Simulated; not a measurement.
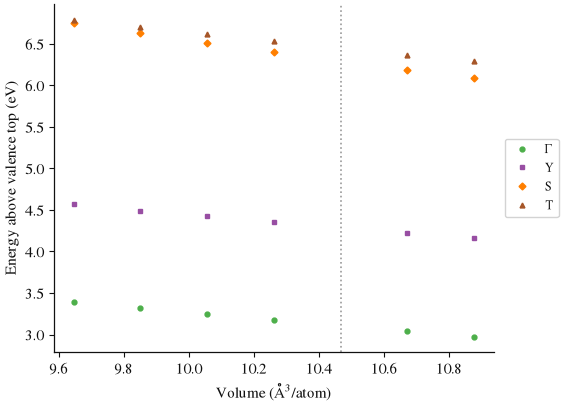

Lowest conduction level at each named k point, counted from the valence-band top at Γ. In reduced coordinates of the cell that was run, Y is (−0.5, 0.5, 0), S is (0, 0.5, 0) and T is (−0.5, 0.5, 0.5). One run is left out (dotted line).

System: NaHO, space group Cmcm (No. 63), 6 atoms in the primitive cell. The cell is scaled at fixed shape and fractional positions. At 10.26 Å³/atom, a = 5.71 Å, b = 5.71 Å, c = 3.35 Å, α = 90.00°, β = 90.00°, γ = 145.66°. Method: PBE, built-in PAW, no spin polarisation, no spin-orbit coupling, 8×8×8 k mesh, 420 eV cutoff.

```
       volume  Γ (eV)  Y (eV)  S (eV)  T (eV)
 9.65 Å³/atom    3.40    4.57    6.76    6.79
 9.85 Å³/atom    3.32    4.49    6.63    6.70
10.06 Å³/atom    3.24    4.42    6.52    6.62
10.26 Å³/atom    3.17    4.35    6.40    6.53
10.67 Å³/atom    3.04    4.22    6.19    6.37
10.88 Å³/atom    2.98    4.16    6.08    6.29
```

> Fill in the row for 10.47 Å³/atom.

Fits through the other points against the logarithm of the volume give 3.11 eV at Γ, 4.29 eV at Y, 6.30 eV at S and 6.45 eV at T (straight lines). The run itself gives 3.10, 4.29, 6.29 and 6.45 eV, within 0.01 eV of the estimates.

> Which of these conduction levels is lowest, and does that change?

The lowest is the one at Γ, over the whole range, so among these points the gap stays direct.

LDA, GGA and most meta-GGA functionals understate gaps.

Time and hardware: 7 timed runs behind this (PBE single point; inputs of 6 atoms) took 3.4 to 5 s of wall time each (median 3.4 s), on 2 threads of Arm Neoverse V1. Launch command: `dft run input.yaml --threads 2 --pin off --max-ram 5120MiB --backend cpu --events-out ev --progress --plain --runs-dir out`. The hosts were shared with other jobs. The program was a development build.
